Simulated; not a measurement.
## Two runs on TaN

System: TaN (2 atoms in the cell).
Method of run 1: DFT PBE, scalar-relativistic, plane waves, PAW, no spin polarisation.

The structure derives from an entry of the Crystallography Open Database. Text and figures count atoms from 1; the logs count them from 0 in places.

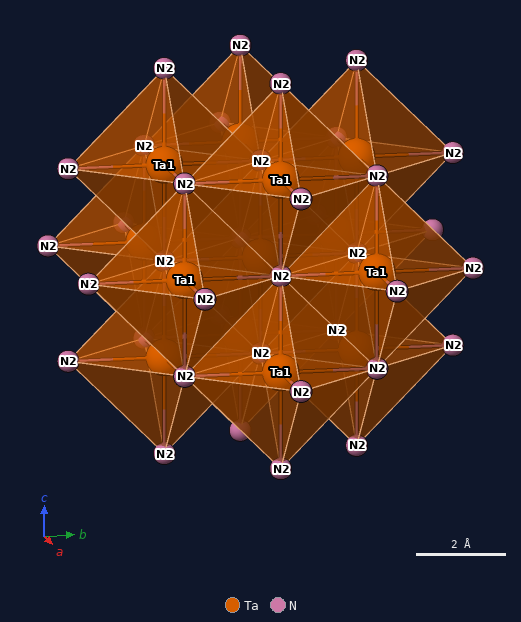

**Figure 1.** The structure (polyhedral view of the cell 4 times as large as that of the calculation, set on its symmetry axes, seen slightly off an axis; polyhedra are completed across the faces of the cell; atoms are numbered from 1 in the order of the input).

**The input, run 1**
```yaml
crystal:
  lattice:
    - [0.0, 2.2305038683, 2.2305038683]
    - [2.2305038683, 0.0, 2.2305038683]
    - [2.2305038683, 2.2305038683, 0.0]
  atoms:
    - { symbol: Ta, position: [0.5, 0.5, 0.5] }
    - { symbol: "N", position: [0.0, 0.0, 0.0] }
basis:
  ecutwfc: 420
kpoints:
  mp_grid: { grid: [16, 16, 16] }
hamiltonian:
  xc: pbe
scf:
  occupations: { method: gaussian, width: 0.1 }
output:
  forces: true
  stress: true
  eigenvalues: true
```

Command:
```bash
dft run input.yaml --threads 1 --pin off --max-ram 2560MiB --backend cpu --events-out ev --progress --plain --runs-dir out
```

Hardware: 1 thread of Arm Neoverse V1, 24 GiB of memory available, shared host.

**Output, shortened to warnings, some set-up lines, iterations and results (run 1)**
```
Basis set: ecut = 420 eV, 411 PW (Γ), exchange–correlation on 48×48×48 points (8 copies of the dense FFT grid, shifted against one another)
Symmetry: 48 space group operations
k-points: 145 of 4096
Initial density: superposition of atomic densities (neutral atoms: chi_scale 0, normalization atom), corrected by the library's trained network
[...]
SCF iter   1: F=—  HF=-10317.898686 eV  |F-HF|=—  |Δ(HF+E_count)|=         —  Δρ=1.81e-3  dr2=2.40e-4  ethr=1.77e-3  ⟨swp⟩=5.5  Hψ=22156  notcnv=0  defer=67
SCF iter   2: F=—  HF=-10317.898215 eV  |F-HF|=—  |Δ(HF+E_count)|=   4.70e-4  Δρ=1.10e-3  dr2=9.68e-5  ethr=1.33e-6  ⟨swp⟩=2.3  Hψ=4565  notcnv=0  defer=67
SCF iter   3: F=—  HF=-10317.898328 eV  |F-HF|=—  |Δ(HF+E_count)|=   1.13e-4  Δρ=2.55e-4  dr2=1.01e-5  ethr=5.38e-7  ⟨swp⟩=2.3  Hψ=2760  notcnv=0  defer=67
SCF iter   4: F=—  HF=-10317.898326 eV  |F-HF|=—  |Δ(HF+E_count)|=   2.14e-6  Δρ=1.23e-4  dr2=2.31e-6  ethr=5.62e-8  ⟨swp⟩=1.1  Hψ=2168  notcnv=0  defer=67
SCF iter   5: F=—  HF=-10317.898326 eV  |F-HF|=—  |Δ(HF+E_count)|=   3.09e-7  Δρ=2.73e-5  dr2=1.26e-7  ethr=1.29e-8  ⟨swp⟩=1.2  Hψ=2217  notcnv=0  defer=67
SCF iter   6: F=-10317.898326 eV  HF=-10317.898326 eV  |F-HF|=4.04e-10  |Δ(HF+E_count)|=   3.48e-8  Δρ=3.44e-6  dr2=9.07e-10  ethr=5.56e-10  ⟨swp⟩=7.5  Hψ=9129  notcnv=0
SCF 1 converged in 6 iterations: F = -10317.898326 eV  dr2 = 9.07e-10
SCF converged after 6 iterations
Free energy (F): -10317.898326 eV
Harris-Foulkes:  -10317.898326 eV  (|F-HF|=4.04e-10)
Internal energy: -10317.892361 eV  (E = F + TS)
E sigma→0 (E₀):  -10317.895344 eV
Entropy (-TS):   -0.005964 eV (-2.982 meV/atom)
Fermi energy:    20.714052 eV
--- Per-component energies (eV) ---
  E_band       = -60.203811
  E_kinetic    = 498.249598
  E_local      = -612.219273  (includes V_loc(G=0)·N_el)
  E_nonlocal   = 59.411342
  E_hartree    = 204.044914
  E_xc         = -279.303086
  E_vxc        = -281.551286  (∫ρ·V_xc dr)
  E_paw        = -8523.890992  (= ΣΔE_a)
  E_vpaw       = -132.183830  (= ΣTr[D̂ρ^β])
  E_aug_tail   = 0.000222  (compensation charges beyond the density's cutoff)
  E_ewald      = -1664.185087
  E_smearing   = -0.005964  (= −TS)
  E_closure    = -0.000000  (closes the sum)
  Σ components = -10317.898326   (vs F -10317.898326, Δ=0.00e0)
--- Forces (eV/Å), atoms counted from 1 ---
  atom   1  Ta     0.00000000    -0.00000000    -0.00000000
  atom   2  N     -0.00000000     0.00000000     0.00000000
  max |Σ_I F_I| component: 3.08e-29 eV/Å
--- Stress (GPa, compression-positive) ---
       -9.118573      -0.000000       0.000000
        0.000000      -9.118573       0.000000
        0.000000       0.000000      -9.118573
  P = ⅓ Tr σ = -9.1186 GPa (-91.186 kbar)
```

The input of run 2 differs as follows (lines with − go, lines with + come):
```diff
-    - [0.0, 2.2305038683, 2.2305038683]
-    - [2.2305038683, 0.0, 2.2305038683]
-    - [2.2305038683, 2.2305038683, 0.0]
+    - [0.0, 2.1863238075, 2.1863238075]
+    - [2.1863238075, 0.0, 2.1863238075]
+    - [2.1863238075, 2.1863238075, 0.0]
```

What does this change do to the results?

With the same functional and potentials, run 2 lies 1.1 meV per atom higher. The pressure goes from −9.12 to 10.73 GPa. The volume per atom goes from 11.10 to 10.45 Å³. The cell is scaled evenly with the atoms at fixed fractional positions, so −ΔP/Δ ln V estimates the bulk modulus midway between the two volumes: about 330 GPa. The number of SCF iterations is the same.

**Output, shortened to warnings, some set-up lines, iterations and results (run 2)**
```
Basis set: ecut = 420 eV, 411 PW (Γ), exchange–correlation on 48×48×48 points (8 copies of the dense FFT grid, shifted against one another)
Symmetry: 48 space group operations
k-points: 145 of 4096
Initial density: superposition of atomic densities (neutral atoms: chi_scale 0, normalization atom), corrected by the library's trained network
[...]
SCF iter   1: F=—  HF=-10317.896522 eV  |F-HF|=—  |Δ(HF+E_count)|=         —  Δρ=2.10e-3  dr2=7.24e-4  ethr=1.77e-3  ⟨swp⟩=5.6  Hψ=22349  notcnv=0  defer=83
SCF iter   2: F=—  HF=-10317.896101 eV  |F-HF|=—  |Δ(HF+E_count)|=   4.22e-4  Δρ=1.27e-3  dr2=2.95e-4  ethr=4.02e-6  ⟨swp⟩=2.1  Hψ=4098  notcnv=0  defer=83
SCF iter   3: F=—  HF=-10317.896167 eV  |F-HF|=—  |Δ(HF+E_count)|=   6.62e-5  Δρ=3.33e-4  dr2=1.76e-5  ethr=1.64e-6  ⟨swp⟩=2.2  Hψ=2814  notcnv=0  defer=83
SCF iter   4: F=—  HF=-10317.896160 eV  |F-HF|=—  |Δ(HF+E_count)|=   7.23e-6  Δρ=1.51e-4  dr2=3.01e-6  ethr=9.77e-8  ⟨swp⟩=1.3  Hψ=2293  notcnv=0  defer=83
SCF iter   5: F=-10317.896160 eV  HF=-10317.896160 eV  |F-HF|=4.95e-8  |Δ(HF+E_count)|=   9.15e-8  Δρ=1.98e-5  dr2=6.59e-8  ethr=1.67e-8  ⟨swp⟩=2.3  Hψ=2924  notcnv=0  …
SCF iter   6: F=-10317.896160 eV  HF=-10317.896160 eV  |F-HF|=5.37e-9  |Δ(HF+E_count)|=   1.49e-8  Δρ=8.43e-6  dr2=7.80e-9  ethr=3.66e-10  ⟨swp⟩=5.9  Hψ=10215  notcnv=0
SCF 1 converged in 6 iterations: F = -10317.896160 eV  dr2 = 7.80e-9
SCF converged after 6 iterations
Free energy (F): -10317.896160 eV
Harris-Foulkes:  -10317.896160 eV  (|F-HF|=5.37e-9)
Internal energy: -10317.890555 eV  (E = F + TS)
E sigma→0 (E₀):  -10317.893357 eV
Entropy (-TS):   -0.005604 eV (-2.802 meV/atom)
Fermi energy:    22.107537 eV
--- Per-component energies (eV) ---
  E_band       = -37.538924
  E_kinetic    = 502.748735
  E_local      = -571.539197  (includes V_loc(G=0)·N_el)
  E_nonlocal   = 60.283145
  E_hartree    = 193.669534
  E_xc         = -280.647499
  E_vxc        = -283.342494  (∫ρ·V_xc dr)
  E_paw        = -8524.591475  (= ΣΔE_a)
  E_vpaw       = -133.028335  (= ΣTr[D̂ρ^β])
  E_aug_tail   = 0.000249  (compensation charges beyond the density's cutoff)
  E_ewald      = -1697.814048
  E_smearing   = -0.005604  (= −TS)
  E_closure    = 0.000000  (closes the sum)
  Σ components = -10317.896160   (vs F -10317.896160, Δ=0.00e0)
--- Forces (eV/Å), atoms counted from 1 ---
  atom   1  Ta     0.00000000     0.00000000    -0.00000000
  atom   2  N     -0.00000000     0.00000000    -0.00000000
  max |Σ_I F_I| component: 3.32e-29 eV/Å
--- Stress (GPa, compression-positive) ---
       10.733948      -0.000000       0.000000
       -0.000000      10.733948      -0.000000
        0.000000       0.000000      10.733948
  P = ⅓ Tr σ = 10.7339 GPa (107.339 kbar)
```

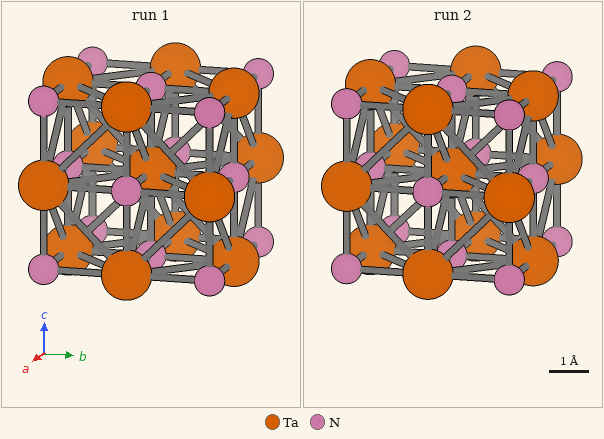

**Figure 2.** The two input geometries at one scale (ball-and-stick view of the cell 4 times as large as that of the calculation, set on its symmetry axes, seen slightly off an axis). The atoms keep their places relative to the cell (all moves are under 0.005 Å). The volume changes by −5.8 %, with a = b = c 4.461 → 4.373 Å (−2.0 %). Among the contacts that change: Ta–Ta 3.154 → 3.092 Å, N–Ta 2.231 → 2.186 Å.

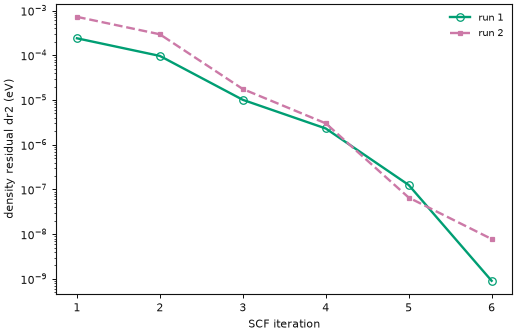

**Figure 3.** Convergence of the two runs: density residual dr2 against the SCF iteration. Run 1 takes 6 iterations in all, and run 2 takes 6.

**The two runs side by side**

| quantity | run 1 | run 2 |
| --- | --- | --- |
| outcome | converged | converged |
| free energy per atom (eV) | −5158.9492 | −5158.9481 |
| energy per atom, smearing taken to zero (eV) | −5158.9477 | −5158.9467 |
| gap on the mesh (eV) | 0.00 | 0.00 |
| pressure (GPa) | −9.12 | 10.73 |
| volume per atom (Å³) | 11.10 | 10.45 |
| largest force (eV/Å) | 0.000 | 0.000 |
| SCF iterations | 6 | 6 |
| irreducible k-points | 145 | 145 |
| plane waves at Γ | 411 | 411 |
| wall time (shared host) | 3.8 s | 3.7 s |

For both runs: Spin–orbit coupling is left out, which matters for Ta. For run 1: The cell is under a tension of 9.1 GPa at this level, so it is not at its volume of zero pressure. For run 2: The cell is under a pressure of 10.7 GPa at this level, so it is not at its volume of zero pressure.
